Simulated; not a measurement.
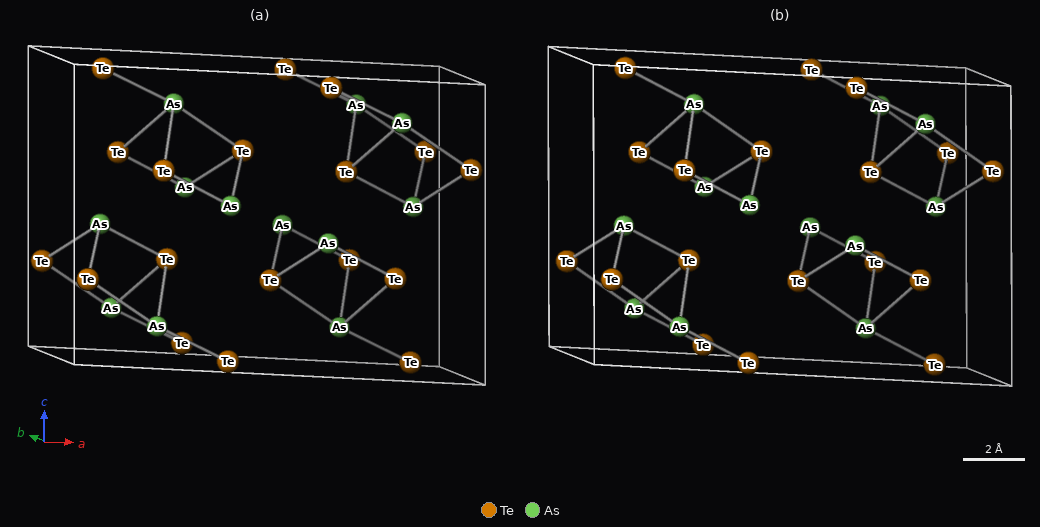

The structure of solid Te$_{3}$As$_{2}$ (set up in C2/m) before (left) and after (right) a relaxation, at one scale.

A ball-and-stick model of the conventional cell (2 times the calculation's cell), seen slightly off an axis. Lengths and directions refer to the drawn axes.

Case: volume × 1.10, shape and atoms relaxed.

Computed with DFT PBEsol, scalar-relativistic, plane waves, PAW.

Input file:
```yaml
crystal:
  lattice:
    - [7.3453209743, -2.063760961, -0.0582474077]
    - [7.3453209743, 2.063760961, -0.0582474077]
    - [-0.982181866, 0.0, 10.011311612]
  atoms:
    - { symbol: Te, position: [0.0334747483, 0.0334747483, 0.2863465475] }
    - { symbol: Te, position: [0.9665252517, 0.9665252517, 0.7136534525] }
    - { symbol: Te, position: [0.7818484965, 0.7818484965, 0.3393912564] }
    - { symbol: Te, position: [0.2181515035, 0.2181515035, 0.6606087436] }
    - { symbol: Te, position: [0.3743601619, 0.3743601619, 0.0360229555] }
    - { symbol: Te, position: [0.6256398381, 0.6256398381, 0.9639770445] }
    - { symbol: As, position: [0.2017072825, 0.2017072825, 0.1412534779] }
    - { symbol: As, position: [0.7982927175, 0.7982927175, 0.8587465221] }
    - { symbol: As, position: [0.6188198153, 0.6188198153, 0.4456035159] }
    - { symbol: As, position: [0.3811801847, 0.3811801847, 0.5543964841] }
basis:
  ecutwfc: 420
kpoints:
  mp_grid: { grid: [10, 10, 4] }
hamiltonian:
  xc: pbesol
scf:
  occupations: { method: gaussian, width: 0.02 }
output:
  forces: true
  stress: true
  eigenvalues: true
relax:
  adjacent_minimum: "off"
  f_tol: 0.01
  max_steps: 30
  cell: { stress_tol: 0.1, fix: [volume] }
```

Run as
```bash
dft run input.yaml --threads 2 --pin off --max-ram 5120MiB --backend cpu --events-out ev --progress --plain --runs-dir out
```

Q: What changed between the two?

A: The run was cut off at its time limit before it had confirmed the relaxation, so the last structure need not be the relaxed one. The largest moves relative to the cell, 0.15 Å, are those of Te1 and Te2. Te1 goes along +a. Largest moves by element: Te 0.15 Å, As 0.12 Å. The drawn cell changes at constant volume: a 14.691 → 14.938 Å (+1.7 %), b 4.128 → 4.065 Å (−1.5 %), c 10.059 → 10.050 Å (−0.1 %), β 96.1° → 96.3°. Some distances before and after: Te3–As9 2.724 → 2.657 Å, Te1–As9 2.824 → 2.768 Å, Te5–As8 2.875 → 2.821 Å, Te5–As7 2.850 → 2.799 Å. The space group stays C2/m (No. 12). After 2 geometry steps the energy has fallen by 14.3 meV per atom. The largest force component goes from 0.4 to 0.08 eV/Å. The pressure goes from −3.89 to −1.79 GPa. The run took 120 s on 2 threads of AMD EPYC 9R45 96-Core Processor (Zen 5), with other jobs on the host, peak memory 2.3 GiB.

Limits of the set-up: layers or molecules are held without a dispersion correction, so any spacing between them is unreliable.
